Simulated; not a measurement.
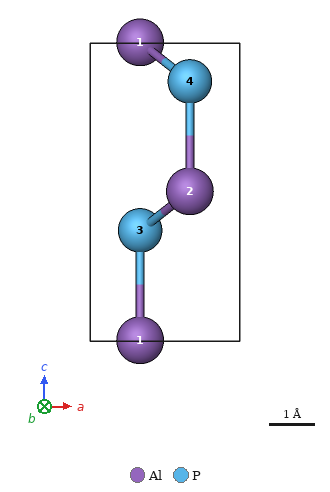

The input geometry (ball-and-stick view of the cell of the calculation, along the b axis; atoms are numbered from 1 in the order of the input). Near neighbours in the crystal (not all of them lie inside the picture): Al has 4 P at 2.39 to 2.46 Å; P has 4 Al at 2.39 to 2.46 Å.

# Single-point calculation, with input and output: AlP

- system: AlP (P6₃mc, 4 atoms in the cell)
- method: DFT, r2SCAN, plane waves, PAW

The structure derives from a Materials Project entry. The run did not end well. Figures and captions count atoms from 1; the log counts them from 0 in places.

**The input**
```yaml
crystal:
  lattice:
    - [3.8568879642, 0.0, 0.0]
    - [-1.9284439821, 3.3401629566, 0.0]
    - [0.0, 0.0, 6.6678574291]
  atoms:
    - { symbol: Al, position: [0.3333333848, 0.6666666152, 0.0030725888] }
    - { symbol: Al, position: [0.6666666152, 0.3333333848, 0.5030725888] }
    - { symbol: P, position: [0.3333332804, 0.6666667196, 0.3719274112] }
    - { symbol: P, position: [0.6666667196, 0.3333332804, 0.8719274112] }
kpoints:
  mp_grid: { grid: [9, 9, 4] }
hamiltonian:
  xc: r2scan
scf:
  occupations: { method: gaussian, width: 0.02 }
  lower_state_search: full
output:
  forces: true
  eigenvalues: true
  stress: true
```

Hardware: 1 thread of Intel Xeon (Granite Rapids), 128 GiB of memory available, shared host.

Run as:
```bash
dft run input.yaml --threads 1 --pin off --max-ram 2560MiB --backend cpu --events-out ev --progress --plain --runs-dir out
```

**The program's output**
```
the run goes by scf.lower_state_search full: where its kind and settings allow, a search for a lower-energy state can add stability tests and further SCF calculations, which can take many times as long as the SCF (see the manual's entry of the key); standard usually adds fewer, off none
Engine: dft, x86_64-unknown-linux-gnu
Pseudopotentials: kind: paw
Pseudopotential: Al, paw, valence charge 3, recommended cutoff 500 eV (meta_gga), Al.paw
Pseudopotential: P, paw, valence charge 5, recommended cutoff 500 eV (meta_gga), P.paw
Functional definition: r2SCAN
  parameter k0 = 0.174
  parameter k1 = 0.065
  parameter a1 = 4.9479
  exchange = r2scan_x(k0 = k0, k1 = k1, a1 = a1)
  correlation = r2scan_c
Crystal: 4 atoms, lattice volume = 85.900 Å³
Basis set: ecut = 500 eV, 2143 PW (Γ), exchange–correlation on 120×120×200 points (64 copies of the dense FFT grid, shifted against one another)
Bands: 12, of which v1, the nominal top of the filled ones, is band 8 counted from 1 (7 counted from 0)
Symmetry: 12 space group operations
Space group: P63mc (ITA 186), of the structure as read, at distance tolerance 4.4e-5 Å
k-points: 36 of 324 (time reversal used)
Non-local potential: Al, projectors of the file, l = 0: 2, l = 1: 2, l = 2: 1
Non-local potential: P, projectors of the file, l = 0: 2, l = 1: 2, l = 2: 2
PAW form: soft (Blöchl's): semilocal exchange-correlation on the pseudo side does not see the compensation charge
PAW frozen core: Al, regenerated for the run's functional (the file was generated under x = pbe(κ = 0.804, μ = 0.2195149727645171), c = pbe(β = 0.06672455060314922))
PAW frozen core: P, regenerated for the run's functional (the file was generated under x = pbe(κ = 0.804, μ = 0.2195149727645171), c = pbe(β = 0.06672455060314922))
PAW one-centre angular grid: Al, 302 points (default); XC on 160 Gauss nodes
PAW one-centre angular grid: P, 302 points (default); XC on 160 Gauss nodes
Initial density: superposition of atomic densities (neutral atoms: chi_scale 0, normalization atom), corrected by the library's trained network
Initial wavefunctions: pseudopotential atomic-orbital guess
Functional: x = r2scan, c = r2scan; τ floored in thin density (d = 2e-4 eV/Å³)
SCF iter   1: F=-2602.004082 eV  HF=-2601.953627 eV  |F-HF|=5.05e-2  |Δ(HF+E_count)|=         —  Δρ=2.96e-3  dr2=7.03e-3  dr2_τ=2.20e-2  ethr=1.77e-3  ⟨swp⟩=7.1  Hψ=3627  notcnv=0
preconditioner: auto → none  [insulator: Δε(μ)=2.310 eV  Ē_g=8.835 eV  σ=0.020 eV  W_gap=1.00  n_scr=10 (ndim 8)  ℏωp=16.0 eV  f_vac=0.000  D(μ)=0.00/eV (n_scr^D=0)  ε∞_Penn≈4.3]
SCF iter   2: F=-2602.006655 eV  HF=-2602.007020 eV  |F-HF|=3.65e-4  |Δ(HF+E_count)|=   5.34e-2  Δρ=1.90e-3  dr2=3.05e-3  dr2_τ=3.57e-5  ethr=4.39e-5  ⟨swp⟩=3.6  Hψ=1538  notcnv=0
SCF iter   3: F=-2602.006401 eV  HF=-2602.007477 eV  |F-HF|=1.08e-3  |Δ(HF+E_count)|=   4.57e-4  Δρ=1.03e-3  dr2=1.72e-3  dr2_τ=3.11e-5  ethr=1.91e-5  ⟨swp⟩=2.2  Hψ=1012  notcnv=0
SCF iter   4: F=-2602.006940 eV  HF=-2602.006979 eV  |F-HF|=3.88e-5  |Δ(HF+E_count)|=   4.98e-4  Δρ=2.51e-4  dr2=9.51e-5  dr2_τ=6.02e-7  ethr=1.08e-5  ⟨swp⟩=2.6  Hψ=878  notcnv=0
SCF iter   5: F=-2602.006964 eV  HF=-2602.006965 eV  |F-HF|=1.06e-6  |Δ(HF+E_count)|=   1.39e-5  Δρ=6.69e-5  dr2=5.64e-6  dr2_τ=3.22e-8  ethr=5.95e-7  ⟨swp⟩=2.0  Hψ=713  notcnv=0
SCF iter   6: F=-2602.006965 eV  HF=-2602.006965 eV  |F-HF|=7.41e-8  |Δ(HF+E_count)|=   1.85e-7  Δρ=1.87e-5  dr2=4.54e-7  dr2_τ=1.86e-9  ethr=3.53e-8  ⟨swp⟩=2.6  Hψ=746  notcnv=0
SCF iter   7: F=-2602.006965 eV  HF=-2602.006965 eV  |F-HF|=9.13e-10  |Δ(HF+E_count)|=   2.67e-8  Δρ=6.06e-6  dr2=4.82e-8  dr2_τ=2.39e-10  ethr=6.25e-10  ⟨swp⟩=6.6  Hψ=2381  notcnv=0
SCF 1 converged in 7 iterations: F = -2602.006965 eV  dr2 = 4.82e-8
  greatest PAW one-centre occupation: 0.775 electrons in one spin orbital (limit 2), on the P atom at site 2 (counted from 0), in its partial waves of l = 0
Symmetry: 1 space group operations
k-points: 163 of 324 (time reversal used)
Initial density: read from a saved state, or passed on in memory by an earlier SCF of this step, an earlier step, the calling program or the single point that the run made first
iter 1 solved again at ethr=4.89e-8 eV; its pass at ethr=3.10e-3 eV (dr2=7.83e-6 eV) is discarded
SCF iter   1: F=-2602.006965 eV  HF=-2602.006965 eV  |F-HF|=2.86e-9  |Δ(HF+E_count)|=         —  Δρ=6.19e-6  dr2=5.13e-8  dr2_τ=2.49e-10  ethr=4.89e-8  ⟨swp⟩=4.3  Hψ=23628  notcnv=0
preconditioner: auto → none  [insulator: Δε(μ)=2.358 eV  Ē_g=8.834 eV  σ=0.020 eV  W_gap=1.00  n_scr=10 (ndim 8)  ℏωp=16.0 eV  f_vac=0.000  D(μ)=0.00/eV (n_scr^D=0)  ε∞_Penn≈4.3]
SCF iter   2: F=-2602.006965 eV  HF=-2602.006965 eV  |F-HF|=3.95e-9  |Δ(HF+E_count)|=   3.42e-8  Δρ=2.51e-6  dr2=3.98e-9  dr2_τ=1.83e-10  ethr=3.21e-10  ⟨swp⟩=2.9  Hψ=4529  notcnv=0
SCF 2 converged in 2 iterations: F = -2602.006965 eV  dr2 = 3.98e-9
Step cancelled. What follows is not a result of the run: it is the report of the last solve that finished, which converged after 2 SCF iterations.
Free energy (F): -2602.006965 eV
Harris-Foulkes:  -2602.006965 eV  (|F-HF|=3.95e-9)
Internal energy: -2602.006965 eV  (E = F + TS)
E sigma→0 (E₀):  -2602.006965 eV
Fermi energy:    5.785891 eV
--- Per-component energies (eV) ---
  E_band       = -1.302377
  E_kinetic    = 185.020283
  E_local      = -171.770709  (includes V_loc(G=0)·N_el)
  E_nonlocal   = 85.803952
  E_hartree    = 52.809424
  E_xc         = -190.054015
  E_vxc        = -191.669765  (∫ρ·V_xc dr)
  E_paw        = -2097.807421  (= ΣΔE_a)
  E_vpaw       = -22.430146  (= ΣTr[D̂ρ^β])
  E_aug_tail   = -0.000001  (compensation charges beyond the density's cutoff)
  E_vtau       = 8.125284  (kinetic-family band-sum trace: ∫τ·v_τ [+ j·A + Jᵃ·Aᵃ] dr)
  E_ewald      = -465.706577
  E_core_change = -0.301900  (= ΣΔE_core)
  E_smearing   = -0.000000  (= −TS)
  E_closure    = -0.000000  (closes the sum)
  Σ components = -2602.006965   (vs F -2602.006965, Δ=0.00e0)
End of that report.
Error: SIGTERM received: cancelled by the caller after 12 completed passes of a stability check
```

**What the run reported**

| quantity | value |
| --- | --- |
| outcome | stopped at the time limit |
| space group (tolerance 0.01 Å) | P6₃mc (186) |
| wall time | 48 s |
| peak memory | 0.69 GiB |

Settings chosen away from the usual ones: hamiltonian.xc set to r2scan (from pbe); scf.lower_state_search set to full; basis.ecutwfc removed. The run was cut off by its time limit, so the output is incomplete.
